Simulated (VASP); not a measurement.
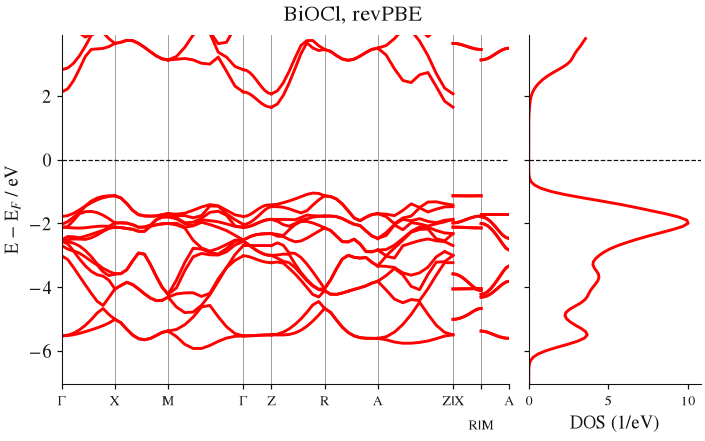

Band structure and density of states. Energies are counted from the Fermi level. The DOS curve is built from the levels of the k mesh with Gaussians 0.55 eV wide, which also blur the band edges; ripples of that width can come from the mesh.

Which Bravais lattice do the labels of the path belong to?

Answer. A primitive tetragonal lattice: the path Γ–X–M–Γ–Z–R–A–Z|X–R|M–A runs through the special points of its Brillouin zone.

Input of the run:

POSCAR:
```
BiClO
1.0
    3.8855100000      0.0000000000      0.0000000000
    0.0000000000      3.8855100000      0.0000000000
    0.0000000000      0.0000000000      7.3489000000
Bi Cl O
2 2 2
Direct
    0.0000000000      0.5000000000      0.6709600000
    0.5000000000      0.0000000000      0.3290400000
    0.5000000000      0.0000000000      0.8528000000
    0.0000000000      0.5000000000      0.1472000000
    0.5000000000      0.5000000000      0.5000000000
    0.0000000000      0.0000000000      0.5000000000
```

INCAR.step1:
```
  PREC = Accurate
  ENCUT = 520
  EDIFF = 1E-7
  ISMEAR = -1
  SIGMA = 0.05
  LREAL = False
  LASPH = True
  NELM = 100
  ALGO = Normal
  ISIF = 2
  LWAVE = False
  LCHARG = True
  GGA = RE
```

KPOINTS.step1:
```
Automatic mesh
0
Gamma
  7 7 4
```

INCAR.step2:
```
  PREC = Accurate
  ENCUT = 520
  EDIFF = 1E-7
  ISMEAR = 0
  SIGMA = 0.05
  LREAL = False
  LASPH = True
  NELM = 100
  ALGO = Normal
  ISIF = 2
  LWAVE = False
  LCHARG = False
  GGA = RE
  ICHARG = 11
```

KPOINTS.step2:
```
path GXMGZRAZ,XR,MA
10
line-mode
reciprocal
 0.0000000000  0.0000000000  0.0000000000  G
 0.0000000000  0.5000000000  0.0000000000  X

 0.0000000000  0.5000000000  0.0000000000  X
 0.5000000000  0.5000000000  0.0000000000  M

 0.5000000000  0.5000000000  0.0000000000  M
 0.0000000000  0.0000000000  0.0000000000  G

 0.0000000000  0.0000000000  0.0000000000  G
 0.0000000000  0.0000000000  0.5000000000  Z

 0.0000000000  0.0000000000  0.5000000000  Z
 0.0000000000  0.5000000000  0.5000000000  R

 0.0000000000  0.5000000000  0.5000000000  R
 0.5000000000  0.5000000000  0.5000000000  A

 0.5000000000  0.5000000000  0.5000000000  A
 0.0000000000  0.0000000000  0.5000000000  Z

 0.0000000000  0.5000000000  0.0000000000  X
 0.0000000000  0.5000000000  0.5000000000  R

 0.5000000000  0.5000000000  0.0000000000  M
 0.5000000000  0.5000000000  0.5000000000  A
```

System: BiOCl, space group P4/nmm (No. 129), 6 atoms in the cell.

Level of theory: revPBE, VASP PAW PBE potentials, release 64 (Bi_d, Cl, O), no spin polarisation, no spin-orbit coupling, 7×7×4 k mesh, 520 eV cutoff, Fermi-Dirac smearing of 0.05 eV; code VASP.

Is there a gap? Give its size, its kind and where the band edges lie.

Answer. The bands leave a gap. The gap along this path is 2.69 eV and indirect, from the valence-band top between Z and R to the conduction-band bottom at Z; the smallest direct gap is 3.07 eV, at Z. At X the top valence band lies only 0.08 eV lower.

Where is the tallest peak of the filled states in the window?

Answer. Within the window shown, the tallest peak of the filled states lies 1.0 eV under the valence-band top, at about 10 states per eV and cell.

What are the direct gaps at M, Γ and A?

Answer. The direct gaps are 4.83 eV at M, 3.91 eV at Γ and 5.20 eV at A.

How much do the top valence band and the lowest conduction band disperse along the path?

Answer. The top valence band spans 0.9 eV and the lowest conduction band 2.1 eV.

The PAW data sets were made with another functional. Spin-orbit coupling is left out, which matters for Bi.

Time and hardware: the revPBE band structure behind this (6 atoms in its input) took 4.2 min (wall time) on one MPI rank of Intel Xeon Platinum 8488C (Sapphire Rapids). The command was `mpirun -np 1 vasp_std > vasp.out`. The host was shared, so the time is rough.
